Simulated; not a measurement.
A series of calculations on Si

Part 1: Relaxation

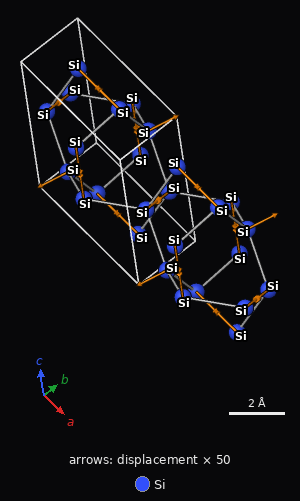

This is a relaxation of solid Si (set up in Ia-3). The starting structure is drawn; orange arrows show the displacements (the part carried along by the change of the cell is left out), magnified 50 times.

The picture is a ball-and-stick view of the cell of the calculation, repeated 2 × 1 × 1 with one cell outlined, seen slightly off an axis.

Level of theory: DFT r2SCAN, scalar-relativistic, plane waves, PAW. (plane-wave cutoff 500 eV; k-point mesh 8 × 8 × 8; occupations gaussian; smearing width 0.1 eV; no spin polarisation; cell and atoms relaxed; force threshold 0.005 eV/Å; at most 80 steps)

Q: What happened in the run?

A: Over 4 accepted moves (5 points after the start) the energy falls by 5.1 meV per atom. Largest force component: 0.21 eV/Å at the start, 0.0004 eV/Å at the end. Pressure: 0.16 GPa at the start and 0.02 GPa at the end. At 1 point the geometry stayed and the basis and grid were re-selected for the new cell (energy shift of less than 0.05 meV per atom at most each time). The largest moves relative to the cell, 0.026 Å, are those of Si atoms. The drawn cell changes as follows: a = b = c 5.735 → 5.757 Å (+0.4 %); the volume changes by +1.2 %. Some distances before and after: Si–Si 2.363 → 2.319 Å, Si–Si 2.377 → 2.394 Å. The space group stays Ia-3 (No. 206). Cost: 54 s on 2 threads of Arm Neoverse V1, with other jobs on the host, peak memory 0.86 GiB.

Part 2: Relaxation

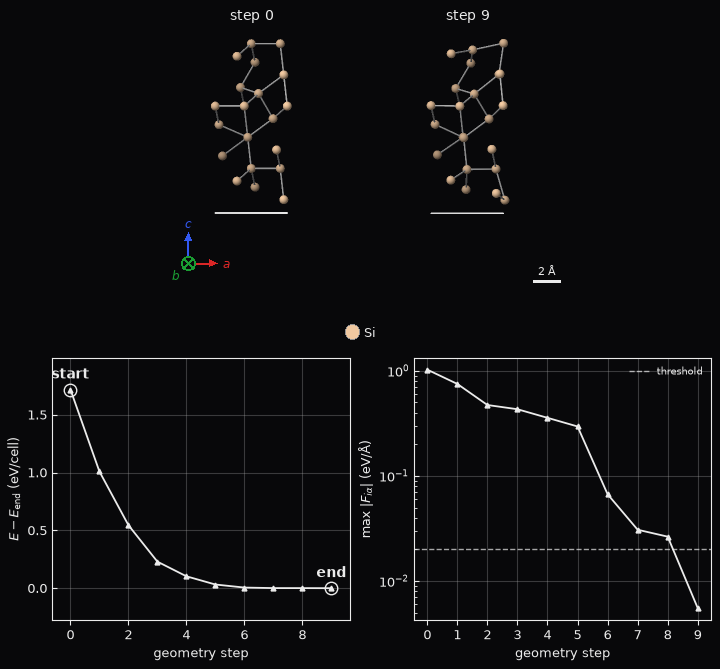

First and last geometry of a relaxation of a slab of composition Si (cut from the Ia-3 phase), with the history of the run. The picture is a ball-and-stick view of the cell of the calculation, outlined in the plane, without the vacuum (origin shifted), seen along the b axis.

Case: (1 1 0) slab, atoms relaxed. The slab is the (1 1 0) face of Si.

The calculation used an electronic-structure code, DFT r2SCAN, scalar-relativistic, plane waves, PAW.

The input:
```yaml
crystal:
  lattice:
    - [5.7566692588, 0.0, 0.0]
    - [-1.9188897529, 5.4274398266, 0.0]
    - [0.0, 0.0, 26.7507519184]
  atoms:
    - { symbol: Si, position: [0.25, 0.9513996517, 0.2803659509] }
    - { symbol: Si, position: [0.25, 0.5486003483, 0.2803659509] }
    - { symbol: Si, position: [0.8506998259, 0.3506998259, 0.3157533277] }
    - { symbol: Si, position: [0.6006998259, 0.6006998259, 0.3328321938] }
    - { symbol: Si, position: [0.2013996517, 0.0, 0.3682195706] }
    - { symbol: Si, position: [0.7986003483, 0.0, 0.3682195706] }
    - { symbol: Si, position: [0.3993001741, 0.3993001741, 0.4036069474] }
    - { symbol: Si, position: [0.1493001741, 0.6493001741, 0.4206858134] }
    - { symbol: Si, position: [0.75, 0.4513996517, 0.4560731902] }
    - { symbol: Si, position: [0.75, 0.0486003483, 0.4560731902] }
    - { symbol: Si, position: [0.3506998259, 0.8506998259, 0.491460567] }
    - { symbol: Si, position: [0.1006998259, 0.1006998259, 0.508539433] }
    - { symbol: Si, position: [0.7013996517, 0.5, 0.5439268098] }
    - { symbol: Si, position: [0.2986003483, 0.5, 0.5439268098] }
    - { symbol: Si, position: [0.8993001741, 0.8993001741, 0.5793141866] }
    - { symbol: Si, position: [0.6493001741, 0.1493001741, 0.5963930526] }
    - { symbol: Si, position: [0.25, 0.9513996517, 0.6317804294] }
    - { symbol: Si, position: [0.25, 0.5486003483, 0.6317804294] }
    - { symbol: Si, position: [0.8506998259, 0.3506998259, 0.6671678062] }
    - { symbol: Si, position: [0.6006998259, 0.6006998259, 0.6842466723] }
    - { symbol: Si, position: [0.2013996517, 0.0, 0.7196340491] }
    - { symbol: Si, position: [0.7986003483, 0.0, 0.7196340491] }
basis:
  ecutwfc: 500
kpoints:
  mp_grid: { grid: [7, 7, 1] }
hamiltonian:
  xc: r2scan
scf:
  occupations: { method: gaussian, width: 0.1 }
output:
  forces: true
  eigenvalues: true
  write_density: true
  write_potential: true
  elf: true
  volumetric_format: npy
relax:
  adjacent_minimum: "off"
  f_tol: 0.02
  max_steps: 60
efield:
  axis: 3
  dipole_correction: true
  ramp_width: 0.04
```

Command:
```bash
dft run input.yaml --threads 2 --pin off --max-ram 5120MiB --backend cpu --events-out ev --progress --plain --runs-dir out
```

### What do the curves and the structures tell?

It converged. The largest moves relative to the structure's centre, 0.75 Å, are those of Si2 and Si22. Si22 goes at 51° to the normal (−c side). The cell stays as it was. Among the contacts that change: Si1–Si3 3.583 → 2.712 Å, Si17–Si22 3.583 → 2.804 Å, Si1–Si2 2.319 → 2.395 Å, Si20–Si22 2.394 → 2.469 Å. Among the angles between lasting bonds that change: Si20–Si22–Si21 99.0° → 128.4°, Si17–Si21–Si22 99.0° → 70.9°, Si2–Si3–Si4 117.6° → 100.0°. After 9 geometry steps the energy has fallen by 1.718 eV per cell of the calculation. Largest force component: 1 eV/Å at the start, 0.0055 eV/Å at the end. Cost: 38 min on 2 threads of Arm Neoverse V1, on a shared host, peak memory 3.6 GiB.

```
step  E − E(0), meV/atom  largest force component, eV/Å
   0                0.00                         1.0252
   1              -32.22                         0.7499
   2              -53.32                         0.4727
   3              -67.66                         0.4310
   4              -73.42                         0.3570
   5              -76.65                         0.2954
   6              -77.85                         0.0669
   7              -78.05                         0.0308
   8              -78.06                         0.0264
   9              -78.09                         0.0055
```

Part 3: A change

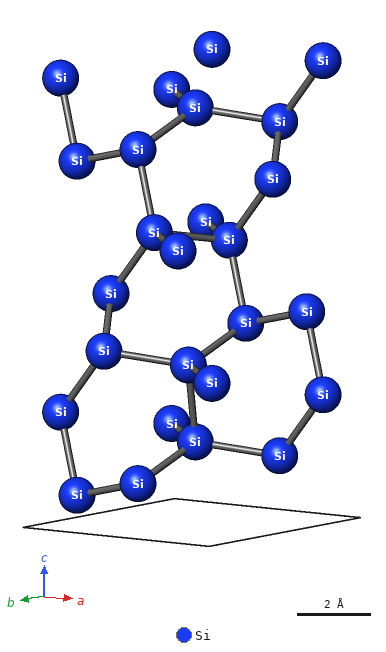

Reference structure: a (1 1 0) slab of Si as cut from the relaxed bulk. The picture is a ball-and-stick view of the cell of the calculation, outlined in the plane, without the vacuum, seen from a free direction.

The calculation used DFT r2SCAN, scalar-relativistic, plane waves, PAW. (plane-wave cutoff 500 eV; occupations gaussian; smearing width 0.1 eV; no spin polarisation) The k-mesh is chosen for each cell (7×7×8, 7×7×1).

Now this is done to it. The atoms of the slab are relaxed at the bulk's in-plane cell.

**What is the effect?**

The surface energy (mean of the two faces) falls from 1.86 to 1.41 J/m². The top spacing, between the Si2 and Si planes, goes from 0.95 to 0.54 Å (−42.8 %), the bottom one (Si2 to Si) from 0.95 to 0.54 Å (−42.8 %). The top plane rumples by 0.51 Å. The cell stays as it was. The largest moves relative to the structure's centre, 0.75 Å, are those of Si atoms. Near-neighbour distances before and after: Si–Si 2.319 → 2.316 to 2.395 Å, Si–Si 2.394 → 2.370 to 2.469 Å.

Drawn alike, the variant:

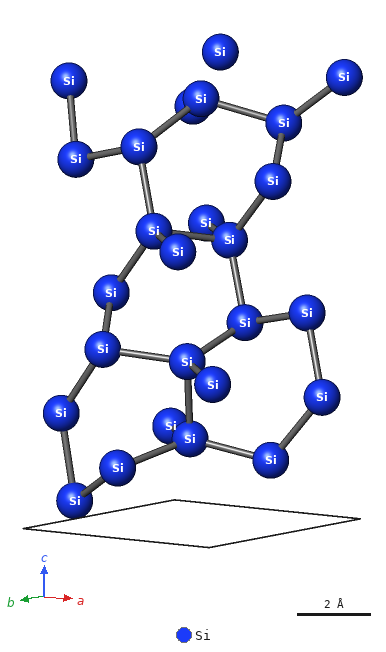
